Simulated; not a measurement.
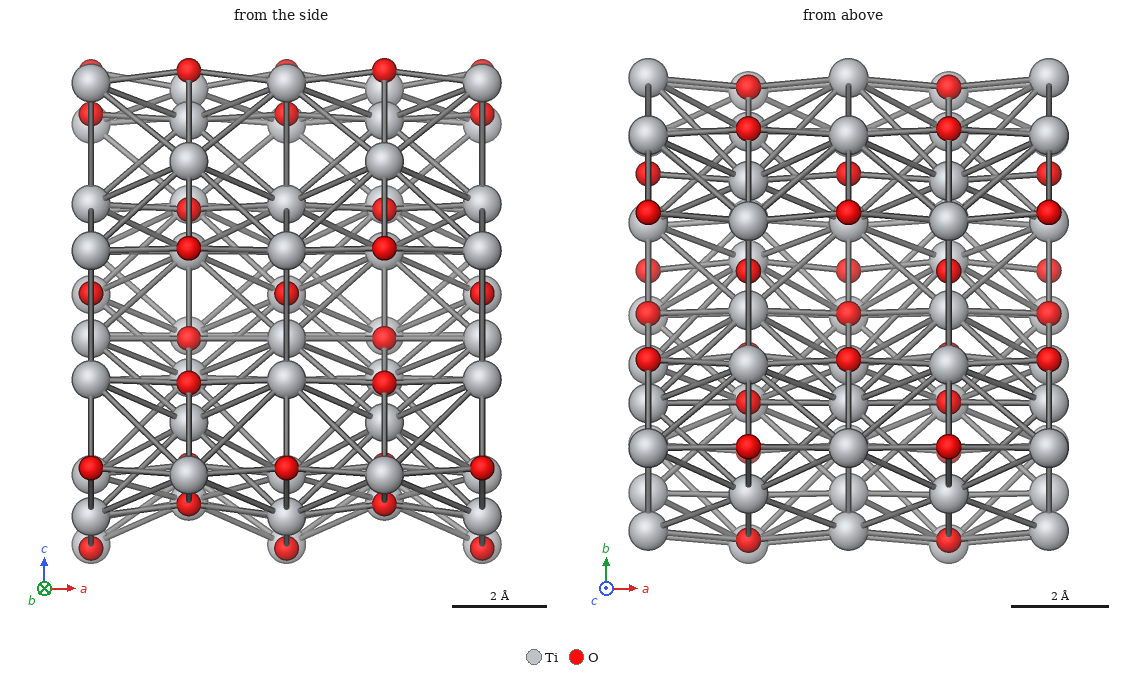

A ball-and-stick picture of a periodic slab, seen from the side and from above. The surface normal points up in side views; the vacuum is left out. 2×1 cells are drawn in the plane, with atoms at the edges repeated.

The cell holds 20 Ti, 20 O. The slab was cut from bulk TiO (C2/m).

Q: What is its extent along the surface normal?

A: About 10 Å from the lowest to the highest atom.

Q: Go down through the slab and list the planes.

A: Twelve planes: TiO / TiO / TiO / TiO / TiO / TiO / TiO / TiO / TiO / TiO / TiO / TiO.

Q: Which (hkl) is this?

A: (1 0 -1).

Run with DFT PBE, scalar-relativistic, plane waves, PAW and these settings: plane waves up to 420 eV, 8×4×1 k-mesh, Gaussian smearing of 0.1 eV, no spin polarisation.

Q: Predict the work functions of both surfaces.

A: 2.84 eV at the top and 3.58 eV at the bottom.

It derives from a structure based on an entry of the Crystallography Open Database, from which, or from its relaxed cell, a slab was cut. The atoms were relaxed in a fixed cell with the program, DFT PBE, scalar-relativistic, plane waves, PAW.

Timing: the PBE relaxation behind this (40 atoms in its input) took 11 min on 4 threads of Intel Xeon 6975P-C (Granite Rapids), with a peak memory of 5.2 GiB. Launch command: `dft run input.yaml --threads 4 --pin off --max-ram 10240MiB --backend cpu --events-out ev --progress --plain --runs-dir out`. The host was shared, so the time is rough. The program was a development build.
